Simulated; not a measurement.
# Run report: YAl$_{14}$N$_{16}$, nudged elastic band (part 4 of 5)

YAl$_{14}$N$_{16}$ (defect cell, 31 atoms in the cell); DFT PBE, scalar-relativistic, plane waves, PAW, spin-polarised; cutoff 420 eV, 2×2×2 k-mesh, Gaussian smearing of 0.02 eV, collinear spins. The structure derives from a Materials Project entry. It belongs to a series of runs on one base structure; here: climbing-image band for the jump of Y by 2.73 A.

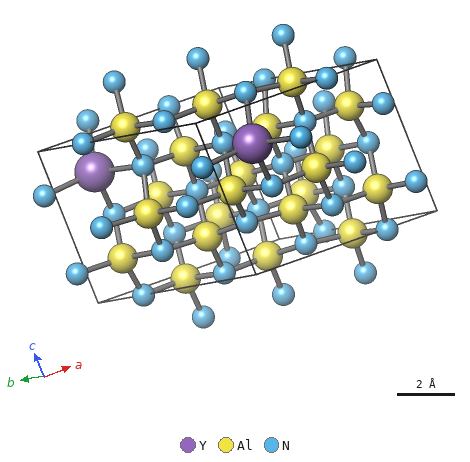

*The structure as given in the input (ball-and-stick view of the cell of the calculation, seen at an oblique angle; bonded neighbours outside the cell are drawn too).*

The program's output, continued:
```
  k-point 0 ↑: bands = ["-33.0263", "-13.4893", "-13.3874", "-13.1278", "-7.4204", "-7.4158", "-7.1860", "-6.9074", "-6.1561", "-6.1399", "-6.0183", "-5.9878", "-5.9354", "-5.9093", "-5.7666", "-5.7534", "-5.4846", "-5.3746", "-5.1355", "-4.7813", "1.6496", "1.8038", "1.9182", "1.9426", "2.0261", "2.2050", "2.2385", "2.2588", "2.3351", "2.4717", "2.8987", "3.1356", "3.4604", "3.6108", "3.6833", "3.8305", "4.1582", "4.2221", "4.3022", "4.3321", "4.4455", "4.5616", "4.6218", "4.7132", "4.7430", "5.0429", "5.3052", "5.3825", "5.4344", "5.4479", "5.4750", "5.5984", "5.6410", "5.6750", "5.8380", "5.9289", "6.0075", "6.1007", "6.2527", "6.3562", "6.3954", "6.4016", "6.6294", "6.7202", "6.7743", "6.8254", "7.1181", "7.8077", "11.6404", "11.9951", "12.2641", "12.4635", "12.5206", "12.6492", "12.6647", "12.6806", "13.0086", "13.0553", "13.1194", "13.2705", "13.5302", "13.5490", "13.7201", "14.1791", "14.4631", "14.7062", "15.0187", "15.1918", "15.5788", "16.3316", "16.5082", "16.5163", "16.6337", "16.8027", "16.8333", "17.1491", "17.2228", "17.3143", "17.6035"]
  k-point 1 ↑: bands = ["-33.0263", "-13.4891", "-13.3873", "-13.1277", "-7.8045", "-6.9622", "-6.8375", "-6.8013", "-6.5687", "-6.2882", "-6.1897", "-6.1272", "-6.0250", "-5.7621", "-5.7125", "-5.6362", "-5.5100", "-5.3182", "-5.0813", "-4.7420", "1.5102", "1.5597", "1.7217", "1.8386", "2.2217", "2.2490", "2.3169", "2.5094", "2.6065", "2.8637", "3.1220", "3.1949", "3.2935", "3.4233", "3.4556", "3.5960", "3.7168", "4.0213", "4.2532", "4.4464", "4.5510", "4.8067", "4.9196", "4.9306", "5.0646", "5.0994", "5.2162", "5.2630", "5.2981", "5.4123", "5.4661", "5.5443", "5.5731", "5.7126", "5.8123", "5.9397", "6.0557", "6.1352", "6.2287", "6.2805", "6.3211", "6.4314", "6.4985", "6.5853", "6.6889", "6.8768", "7.1040", "7.7468", "11.1887", "11.4249", "11.6029", "12.1555", "12.4660", "12.8614", "12.9833", "13.3229", "13.4183", "13.4704", "13.6888", "13.8038", "14.0140", "14.0389", "14.3882", "14.5418", "14.9025", "14.9768", "15.1230", "15.4182", "15.5432", "15.6669", "15.9763", "16.1598", "16.3470", "16.5993", "16.7193", "16.8595", "17.0138", "17.0901", "17.2162"]
  k-point 2 ↑: bands = ["-33.0263", "-13.4893", "-13.3872", "-13.1277", "-7.7900", "-7.0331", "-6.8623", "-6.6996", "-6.5744", "-6.3035", "-6.1777", "-6.1070", "-6.0376", "-5.7848", "-5.7244", "-5.6459", "-5.5145", "-5.2911", "-5.0843", "-4.7392", "1.5584", "1.6050", "1.7108", "1.8506", "2.1444", "2.2852", "2.2868", "2.3997", "2.7100", "3.0430", "3.0448", "3.2135", "3.2251", "3.4527", "3.5064", "3.5891", "3.5991", "4.0752", "4.2753", "4.2941", "4.6434", "4.6757", "4.8698", "4.9332", "5.0668", "5.1241", "5.1266", "5.2102", "5.2251", "5.3867", "5.4041", "5.6189", "5.6899", "5.8750", "5.9944", "5.9973", "6.0654", "6.0755", "6.1908", "6.2643", "6.3024", "6.3806", "6.4795", "6.6227", "6.6851", "6.9065", "6.9653", "7.8103", "11.2928", "11.4927", "11.6787", "12.2022", "12.4844", "12.9866", "13.0109", "13.1106", "13.3550", "13.4500", "13.6117", "13.6415", "13.9749", "14.1774", "14.3567", "14.4254", "14.8632", "15.1162", "15.1921", "15.2513", "15.4915", "15.7387", "15.8592", "16.2071", "16.3979", "16.5352", "16.7753", "16.8746", "16.9917", "17.2112", "17.2248"]
  k-point 3 ↓: bands = ["-33.0249", "-13.5087", "-13.3761", "-13.1386", "-7.7661", "-6.9245", "-6.8239", "-6.7171", "-6.4645", "-6.1944", "-6.1713", "-6.0873", "-5.8032", "-5.7133", "-5.5662", "-5.4347", "-5.3034", "-5.1480", "-5.0836", "-4.9584", "1.5314", "1.5838", "1.7452", "1.8699", "2.2239", "2.2789", "2.3677", "2.5563", "2.6113", "2.9208", "3.1533", "3.2469", "3.3244", "3.4490", "3.5279", "3.6220", "3.8119", "4.0450", "4.2794", "4.4726", "4.5752", "4.8888", "4.9313", "5.0279", "5.0803", "5.1600", "5.2422", "5.3220", "5.3558", "5.4621", "5.5359", "5.5989", "5.7091", "5.7778", "5.8907", "6.0274", "6.1712", "6.2456", "6.2966", "6.3752", "6.4261", "6.4989", "6.5779", "6.7490", "6.8620", "7.0746", "7.3640", "7.8285", "11.1819", "11.4279", "11.6229", "12.1724", "12.4302", "12.8613", "13.0093", "13.3527", "13.4685", "13.5105", "13.7053", "13.8399", "14.0382", "14.0817", "14.4086", "14.5688", "14.9507", "15.0226", "15.1311", "15.4630", "15.5700", "15.6722", "15.9941", "16.1851", "16.3704", "16.6148", "16.7634", "16.8887", "17.0286", "17.1104", "17.2301"]
this run last wrote the band of iteration 16 to [file]
--- NEB band (5 images, 16 band iterations, 566 SCF iterations, 292 more in tests of the images' electronic states and relaxations of end points) ---
  forward barrier  = 0.393393 eV
  backward barrier = 0.393393 eV
  lagrangian_above_aufbau_ev (what the smearing adds, to first order; not taken off the barriers): saddle image -0.000000 eV, end points -0.000000 and -0.000000 eV
  climbing image's point = of an order that was not read
  energies are F+E_penalty+E_count in eV, relative to image 0
  image     s (Å)  Δ vs image 0  max|band force component| (eV/Å)     M (μB)  M_abs (μB)
      0    0.0000      0.000000                                 —    +3.0000      3.1888
  *   1    1.0724      0.393393                          1.028e-2    +1.0000      2.7433
      2    1.9228      0.169171                          4.230e-2    +1.0000      2.6782
      3    2.7736      0.290315                          6.850e-3    +1.0000      2.7583
      4    3.6246     -0.000000                                 —    +3.0000      3.1888
  climbing-image geometry (image 1):
  cell:  # Å, volume = 341.4740 Å³
    - [-4.4031742015, -4.4031742015, 4.4031742015]
    - [4.4031742015, -4.4031742015, -4.4031742015]
    - [4.4031742015, 4.4031742015, 4.4031742015]
  atoms:
    - { symbol: Y, position: [0.2008757634362729, -3.0357770636202375e-7, 0.8560557212333104] }
    - { symbol: Al, position: [0.493367555794527, 0.7401800350802576, 0.7406306694657425] }
    - { symbol: Al, position: [0.268389093989736, 0.7349064193243122, 0.0183252561595085] }
    - { symbol: Al, position: [0.008758113449750554, 0.758159847013206, 0.2564069975749421] }
    - { symbol: Al, position: [0.7555939593342972, -7.319169692543426e-8, 0.24870006688460167] }
    - { symbol: Al, position: [0.49331116849259904, -4.191218087867821e-9, 0.5099744588694088] }
    - { symbol: Al, position: [-0.015432974535315419, 0.26933851116988916, 0.7326020879026649] }
    - { symbol: Al, position: [0.7595102049124631, 0.520703425723364, 0.7607993003083853] }
    - { symbol: Al, position: [0.5031582411540869, 0.4929767739815515, -0.009108531185899741] }
    - { symbol: Al, position: [0.23880667186398305, 0.4792968825937479, 0.2400958587784416] }
    - { symbol: Al, position: [0.010181436765134716, 0.5070230852831056, 0.4979144963608611] }
    - { symbol: Al, position: [0.7152285586364717, 0.7306614228984021, 0.46326350926106313] }
    - { symbol: Al, position: [0.7531873796021094, 0.25981993298349493, 0.00045052901877354334] }
    - { symbol: Al, position: [0.5334829141829007, 0.26509345223645076, 0.28341881368849114] }
    - { symbol: Al, position: [0.25059832277502975, 0.24184017466723895, 0.4982477774299589] }
    - { symbol: N, position: [0.25311436922464303, 0.7233251496117507, 0.7612788912448698] }
    - { symbol: N, position: [0.021692197909262134, 0.7447397447694386, 0.00800478890731543] }
    - { symbol: N, position: [0.502671246199574, 0.4983951540563647, 0.7461043835555509] }
    - { symbol: N, position: [0.24794233961166684, 0.4759426758246741, -0.006479887567876708] }
    - { symbol: N, position: [0.004275914808524628, 0.5016049122799067, 0.2477090628868173] }
    - { symbol: N, position: [0.7465673672754658, 0.745323100464488, 0.23202877910736402] }
    - { symbol: N, position: [0.4794807828459828, 0.7358015735726081, 0.4869000727016754] }
    - { symbol: N, position: [-0.08028113331184417, -1.7080835856830845e-8, 0.6742669487469826] }
    - { symbol: N, position: [0.7436791054668064, 0.26419842958296935, 0.7510984320795056] }
    - { symbol: N, position: [0.5297889259291056, 0.2766745294886064, 0.03795356430096197] }
    - { symbol: N, position: [0.27695327419727, 0.255261287584858, 0.26326628013999825] }
    - { symbol: N, position: [0.0012441553391570603, 0.2546767799795219, 0.486705662411506] }
    - { symbol: N, position: [0.7719997368785403, 0.5240573085068897, 0.5175774409809604] }
    - { symbol: N, position: [0.7153813241149816, 2.674249760525882e-8, -0.010145575100645954] }
    - { symbol: N, position: [0.508513069045279, -9.56123212686455e-8, 0.259687795828718] }
    - { symbol: N, position: [0.24546091461153882, -1.4176581580871428e-7, 0.5087663478510438] }
```

The last band as extended XYZ (Å, eV, eV/Å):
```
31
Lattice="-4.4032 -4.4032 4.4032 4.4032 -4.4032 -4.4032 4.4032 4.4032 4.4032" Properties=species:S:1:pos:R:3:forces:R:3 image=0 energy=-17550.56668
Y     2.3372    2.3372    4.4145    0.0038   0.0038  -0.0004
Al    4.3376   -2.1998    2.2077   -0.0006   0.0003   0.0049
Al    2.1403   -4.3943   -2.1051   -0.0013   0.0007   0.0011
Al    4.3974   -2.2123   -2.2047    0.0028   0.0013   0.0040
Al   -2.2311   -2.2311    4.4161   -0.0006  -0.0006  -0.0004
Al   -0.0121   -0.0121    4.3815   -0.0019  -0.0019  -0.0014
Al    4.4733    2.2053    2.1042   -0.0016   0.0012   0.0018
Al    2.2137   -2.2270    4.3683    0.0021   0.0000  -0.0048
Al    0.0116   -4.4569    0.0199   -0.0031   0.0015  -0.0045
Al    2.1761   -2.1895   -0.0349    0.0000   0.0021  -0.0048
Al    4.3495    0.0116    0.0199    0.0015  -0.0031  -0.0045
Al    2.2053   -4.3331    2.1042    0.0012  -0.0016   0.0018
Al   -2.1998   -4.4687    2.2077    0.0003  -0.0006   0.0049
Al    0.0088   -2.2629    2.2980    0.0007  -0.0013   0.0011
Al    2.1909   -0.0058    2.1985    0.0013   0.0028   0.0040
N     5.3521   -0.9578    1.2473    0.0014  -0.0002  -0.0007
N     3.1337   -3.2008   -3.1516   -0.0015  -0.0033   0.0019
N     3.2847   -1.1078    3.3225   -0.0012   0.0006   0.0002
N     1.0400   -3.2739   -1.0634    0.0028  -0.0009  -0.0002
N     3.2953   -1.1185   -1.0807    0.0006  -0.0012   0.0002
N     1.1081   -5.5381    1.1029    0.0002   0.0014  -0.0009
N     3.2985   -3.2596    1.0291    0.0010  -0.0013  -0.0012
N     3.4535    3.4535    2.9826    0.0018   0.0018   0.0025
N     1.1435   -1.1047    5.4323   -0.0013   0.0010  -0.0012
N    -0.9578   -3.4542    1.2473   -0.0002   0.0014  -0.0007
N     1.2024   -1.2695    1.2515   -0.0033  -0.0015   0.0019
N     3.2683    1.1081    1.1029    0.0014   0.0002  -0.0009
N     1.1293   -3.3632    3.3398   -0.0009   0.0028  -0.0002
N    -3.2069   -3.2069    3.1469    0.0000   0.0000  -0.0001
N    -1.1293   -1.1293    3.3145   -0.0004  -0.0004  -0.0009
N     1.0241    1.0241    3.2183   -0.0049  -0.0049  -0.0024
31
Lattice="-4.4032 -4.4032 4.4032 4.4032 -4.4032 -4.4032 4.4032 4.4032 4.4032" Properties=species:S:1:pos:R:3:forces:R:3 image=1 energy=-17550.17328
Y     2.8849    2.8849    4.6539   -0.0005  -0.0004  -0.0005
Al    4.3479   -2.1704    2.1744   -0.0018   0.0042  -0.0002
Al    2.1348   -4.3370   -1.9735   -0.0005   0.0103   0.0015
Al    4.4288   -2.2479   -2.1707   -0.0014  -0.0030  -0.0024
Al   -2.2319   -2.2319    4.4221   -0.0002  -0.0002  -0.0003
Al    0.0734    0.0734    4.4176    0.0000   0.0000   0.0019
Al    4.4797    2.1078    1.9719   -0.0012   0.0007  -0.0026
Al    2.2984   -2.2871    4.4014    0.0025  -0.0052   0.0017
Al   -0.0849   -4.4263    0.0047    0.0008   0.0023   0.0014
Al    2.1161   -2.1048   -0.0017   -0.0051   0.0024   0.0016
Al    4.3801   -0.0849    0.0047    0.0023   0.0008   0.0014
Al    2.1078   -4.3267    1.9719    0.0007  -0.0012  -0.0026
Al   -2.1704   -4.4585    2.1744    0.0042  -0.0018  -0.0002
Al    0.0662   -2.2683    2.4297    0.0102  -0.0006   0.0015
Al    2.1553    0.0256    2.2324   -0.0029  -0.0013  -0.0023
N     5.4225   -0.9474    1.2816   -0.0026  -0.0028  -0.0028
N     3.2190   -3.3395   -3.1485   -0.0033   0.0031   0.0014
N     3.2664   -1.1226    3.3041    0.0016  -0.0024  -0.0009
N     0.9754   -3.2159   -1.0325    0.0020  -0.0033  -0.0001
N     3.2805   -1.1368   -1.0991   -0.0024   0.0016  -0.0008
N     1.0162   -5.5474    1.0271    0.0014   0.0003  -0.0015
N     3.2725   -3.2072    1.0153    0.0017  -0.0027   0.0005
N     3.3224    3.3224    2.6154   -0.0028  -0.0028   0.0012
N     1.1960   -1.1306    5.4185   -0.0027   0.0017   0.0005
N    -0.9474   -3.3839    1.2816   -0.0028  -0.0026  -0.0028
N     1.0637   -1.1842    1.2547    0.0031  -0.0033   0.0014
N     3.2590    1.0162    1.0271    0.0003   0.0014  -0.0015
N     1.1872   -3.4278    3.3707   -0.0033   0.0020  -0.0001
N    -3.1946   -3.1946    3.1053    0.0001   0.0001   0.0008
N    -1.0956   -1.0956    3.3825   -0.0026  -0.0026   0.0005
N     1.1594    1.1594    3.3210    0.0053   0.0053   0.0043
31
Lattice="-4.4032 -4.4032 4.4032 4.4032 -4.4032 -4.4032 4.4032 4.4032 4.4032" Properties=species:S:1:pos:R:3:forces:R:3 image=2 energy=-17550.39751
Y     3.3774    3.3774    4.7135   -0.2493  -0.2494   0.0136
Al    4.4176   -2.1610    2.1765   -0.0196   0.0193  -0.0163
Al    2.1063   -4.3342   -1.9648    0.0151  -0.0112   0.0067
Al    4.3459   -2.1968   -2.2261    0.0494  -0.0027   0.0097
Al   -2.2397   -2.2397    4.4622    0.0297   0.0297   0.0080
Al    0.0121    0.0121    4.4525    0.0100   0.0100  -0.0068
Al    4.5015    2.1045    1.9829   -0.0226  -0.0082  -0.0174
Al    2.2959   -2.2341    4.4155    0.0178  -0.0146  -0.0098
Al   -0.1066   -4.3477    0.0226    0.0290  -0.0555   0.0019
Al    2.1690   -2.1073    0.0123   -0.0146   0.0178  -0.0098
Al    4.4587   -0.1066    0.0226   -0.0555   0.0290   0.0019
Al    2.1045   -4.3049    1.9829   -0.0082  -0.0226  -0.0174
Al   -2.1610   -4.3888    2.1765    0.0193  -0.0196  -0.0163
Al    0.0690   -2.2968    2.4384   -0.0112   0.0151   0.0067
Al    2.2064   -0.0573    2.1770   -0.0027   0.0494   0.0097
N     5.5467   -1.0064    1.2303   -0.0246   0.0202   0.0334
N     3.1753   -3.3098   -3.1535    0.0330  -0.0088  -0.0080
N     3.3121   -1.0999    3.3104   -0.0196  -0.0034  -0.0012
N     0.9931   -3.1929   -1.0137   -0.0087   0.0144   0.0062
N     3.3032   -1.0911   -1.0928   -0.0034  -0.0196  -0.0012
N     1.0009   -5.5101    1.0391   -0.0105   0.0159  -0.0116
N     3.3160   -3.2083    1.0326   -0.0002   0.0026   0.0039
N     3.3193    3.3193    2.5905    0.0344   0.0344   0.0298
N     1.1949   -1.0872    5.4357    0.0026  -0.0002   0.0039
N    -1.0064   -3.2597    1.2303    0.0202  -0.0246   0.0334
N     1.0934   -1.2279    1.2497   -0.0088   0.0330  -0.0080
N     3.2962    1.0009    1.0391    0.0159  -0.0105  -0.0116
N     1.2102   -3.4100    3.3894    0.0144  -0.0087   0.0062
N    -3.2233   -3.2233    3.1835    0.0320   0.0320  -0.0655
N    -1.1135   -1.1135    3.3911    0.0206   0.0206  -0.0082
N     0.9638    0.9638    3.1318    0.1163   0.1163   0.0340
31
Lattice="-4.4032 -4.4032 4.4032 4.4032 -4.4032 -4.4032 4.4032 4.4032 4.4032" Properties=species:S:1:pos:R:3:forces:R:3 image=3 energy=-17550.27636
Y     3.8730    3.8730    4.5190    0.4361   0.4361  -0.1653
Al    4.4495   -2.2177    2.2352   -0.0071  -0.0459   0.0274
Al    2.1527   -4.3508   -1.9977    0.0320  -0.0310  -0.0567
Al    4.3741   -2.1463   -2.2194    0.0104   0.0231   0.0105
Al   -2.2721   -2.2721    4.4156   -0.0120  -0.0120  -0.0400
Al    0.0243    0.0243    4.4360   -0.0082  -0.0082  -0.0182
Al    4.4885    2.1190    1.9814   -0.0506  -0.0052   0.0299
Al    2.2759   -2.1679    4.4147   -0.0546   0.0375   0.0023
Al   -0.0928   -4.3040   -0.0036    0.0120  -0.0056  -0.0272
Al    2.2353   -2.1273    0.0116    0.0375  -0.0546   0.0023
Al    4.5023   -0.0928   -0.0036   -0.0056   0.0121  -0.0272
Al    2.1190   -4.3178    1.9814   -0.0052  -0.0506   0.0299
Al   -2.2177   -4.3569    2.2352   -0.0459  -0.0071   0.0274
Al    0.0524   -2.2505    2.4055   -0.0310   0.0320  -0.0568
Al    2.2568   -0.0291    2.1837    0.0230   0.0104   0.0105
N     5.5251   -1.0138    1.2639   -0.0671  -0.0017   0.0226
N     3.1567   -3.2206   -3.1251   -0.0295   0.0597   0.0123
N     3.3384   -1.0746    3.3127   -0.0048  -0.0054   0.0033
N     1.0309   -3.1786   -1.0362    0.0175  -0.0207  -0.0203
N     3.3286   -1.0648   -1.0904   -0.0054  -0.0048   0.0033
N     1.0037   -5.4806    1.0134   -0.0014  -0.0026  -0.0135
N     3.3430   -3.2258    1.0485   -0.0002  -0.0510   0.0262
N     3.1490    3.1490    2.6422   -0.1386  -0.1386   0.1356
N     1.1774   -1.0602    5.4517   -0.0510  -0.0002   0.0262
N    -1.0138   -3.2812    1.2639   -0.0017  -0.0671   0.0226
N     1.1826   -1.2464    1.2781    0.0597  -0.0295   0.0123
N     3.3258    1.0037    1.0134   -0.0026  -0.0014  -0.0135
N     1.2245   -3.3723    3.3670   -0.0207   0.0175  -0.0203
N    -3.3744   -3.3744    3.3340   -0.0854  -0.0854   0.0754
N    -1.1079   -1.1079    3.3971   -0.0035  -0.0035  -0.0152
N     0.9786    0.9786    3.1088    0.0038   0.0038  -0.0057
```

Cost: a run of the PBE path search behind this (31 atoms in its input) took 14 min of wall time on 4 threads of Arm Neoverse V2, with a peak memory of 2.1 GiB. Launch command: `dft run input.yaml --threads 4 --pin off --max-ram 8192MiB --backend cpu --events-out ev --progress --plain --runs-dir out`. The host was shared, so the time is rough. The program was a development build.
